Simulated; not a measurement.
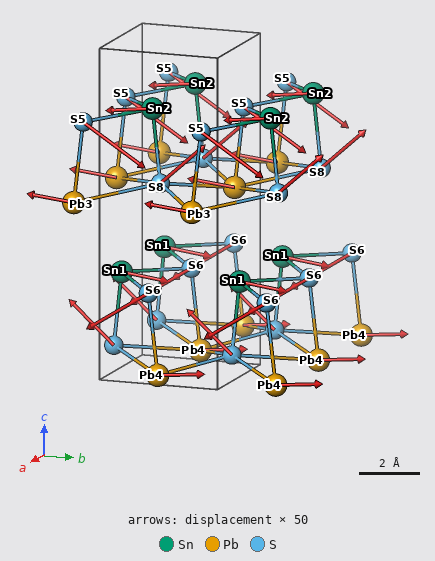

This is a relaxation of solid SnPbS2 (built on the database structure type). The starting structure is drawn; red arrows show the displacements (the part carried along by the change of the cell is left out), 50 times their true length.

A ball-and-stick model of the cell of the calculation, repeated 2 × 2 × 1 with one cell outlined, seen slightly off an axis.

Level of theory: DFT, r2SCAN+rVV10, plane waves, PAW.

The input:
```yaml
crystal:
  lattice:
    - [4.0826880148, 0.0, 0.0]
    - [0.0, 4.2451796691, 0.0]
    - [0.0, 0.0, 11.4434345587]
  atoms:
    - { symbol: Sn, position: [0.5, 0.36913909, 0.3746574264] }
    - { symbol: Sn, position: [0.5, 0.63086091, 0.8746574264] }
    - { symbol: Pb, position: [0.0, 0.1444984976, 0.6144112595] }
    - { symbol: Pb, position: [0.0, 0.8555015024, 0.1144112595] }
    - { symbol: S, position: [0.0, 0.2231523273, 0.8597507337] }
    - { symbol: S, position: [0.0, 0.7768476727, 0.3597507337] }
    - { symbol: S, position: [0.5, 0.3028047904, 0.1511815803] }
    - { symbol: S, position: [0.5, 0.6971952096, 0.6511815803] }
kpoints:
  mp_grid: { grid: [6, 6, 2] }
hamiltonian:
  xc: r2scan
  dispersion: rvv10
scf:
  occupations: { method: fermi_dirac, width: 0.02 }
relax:
  f_tol: 0.005
  cell: {}
output:
  write_density: true
  write_potential: true
  elf: true
  volumetric_format: npy
```

Launched with:
```bash
dft run input.yaml --threads 4 --pin off --max-ram 5529MiB --backend cpu --events-out ev --progress --plain --runs-dir out
```

Question: Atoms of which element are displaced furthest, and by how much?

Answer: Sulfur: up to 0.054 Å, against 0.034 Å for lead.

Question: What happened in the run?

Answer: The largest moves relative to the cell, 0.054 Å, are those of S5 and S6. S6 goes roughly along [0 −3 −1]. By element the largest moves are S 0.054 Å, Pb 0.034 Å, Sn 0.034 Å. The volume changes by +1.9 %, with a 4.083 → 4.056 Å (−0.7 %), b 4.245 → 4.341 Å (+2.3 %), c 11.443 → 11.473 Å (+0.3 %). Some distances before and after: Pb3–S8 3.138 → 3.224 Å, Sn1–S6 2.682 → 2.648 Å, Pb3–S8 (another image) 2.820 → 2.798 Å, Sn1–S7 2.573 → 2.555 Å. The space group stays Pmc2_1 (No. 26). Over 7 accepted moves (8 points after the start) the energy falls by 3.2 meV per atom. The largest force component goes from 0.17 to 0.0027 eV/Å. Pressure: 0.14 GPa at the start and 0.00 GPa at the end. At 1 point the geometry stayed and the basis and grid were re-selected for the new cell (energy shift of less than 0.05 meV per atom at most each time). Cost: 3.3 min on 4 threads of Arm Neoverse V1, on a shared host, peak memory 1.1 GiB.
